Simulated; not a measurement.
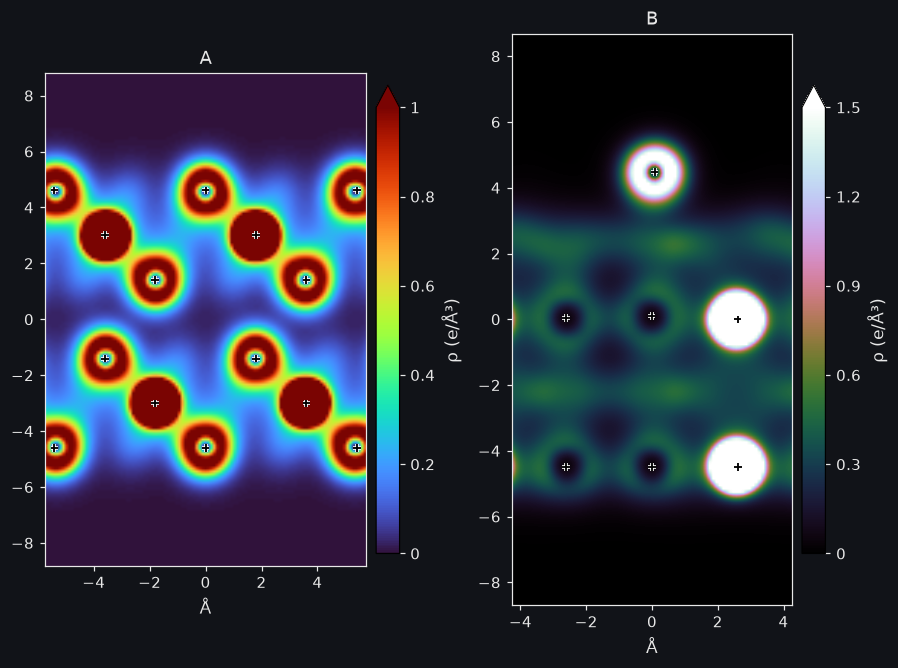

The valence electron density of 2 systems, each on a plane through atoms (crosses mark nuclei in the plane).

Level of theory: DFT PBEsol, scalar-relativistic, plane waves, PAW.

System 1: Si8W4Cl (slab), the (110) plane of the calculation cell, a cut from vacuum to vacuum. Relaxed with some atoms held in place (force components of up to 1.9 eV/Å remain on those); computed without spin polarisation.

```xyz
13
Lattice="4.5290 0.0000 0.0000 -2.2645 3.9079 0.0000 0.0000 0.0000 25.7935" Properties=species:S:1:pos:R:3 pbc="T T T"
Si    0.0000    1.2935    8.5000
Si    2.2645    2.6144    8.5000
W     2.2645    0.0000    8.5000
Si    2.2645    1.2935   10.7644
Si    0.0000    2.6144   10.7644
W     0.0000    0.0000   10.7644
Si    0.0000    1.3127   13.0773
Si    2.2645    2.6198   13.0216
W     2.2645    0.0118   12.9814
Si    2.2645    1.3433   15.1849
Si    0.0000    2.6379   15.5703
W     0.0000    0.0280   15.2221
Cl    0.0000    1.1327   17.4718
```

System 2: MoS2 (slab), the (110) plane of the calculation cell, a cut from vacuum to vacuum. Computed without spin polarisation.

```cif
data_structure
_symmetry_space_group_name_H-M 'P 1'
_symmetry_Int_Tables_number 1
_cell_length_a 3.1204
_cell_length_b 3.1204
_cell_length_c 24.2881
_cell_angle_alpha 90.000
_cell_angle_beta 90.000
_cell_angle_gamma 120.000
_cell_volume 204.81
loop_
_atom_site_label
_atom_site_type_symbol
_atom_site_fract_x
_atom_site_fract_y
_atom_site_fract_z
_atom_site_occupancy
S1 S 0.00000 0.00000 0.31032 1
Mo1 Mo 0.66667 0.33333 0.37610 1
S2 S 0.33333 0.66667 0.44221 1
S3 S 0.66667 0.33333 0.55779 1
Mo2 Mo 0.33333 0.66667 0.62390 1
S4 S 0.00000 0.00000 0.68968 1
```

Which map belongs to which system?

Answer. Panel A is system 2, MoS2: the plane holds S and Mo. Mo–S (2.41 Å): ρ at the midpoint is about 0.58 e/Å³. Panel B is system 1, Si8W4Cl: the plane holds Si, W and Cl.

Timing: of two timed runs behind this (PBEsol relaxation; inputs of 6 to 13 atoms), the shorter took 45 s of wall time and the longer 5.7 min, on one thread of Intel Xeon 6975P-C (Granite Rapids) or Intel Xeon Platinum 8259CL (Skylake/Cascade Lake). Launch command: `dft run input.yaml --threads 1 --pin off --max-ram 2560MiB --backend cpu --events-out ev --progress --plain --runs-dir out`. The hosts were shared, so the times are rough. The program was a development build.
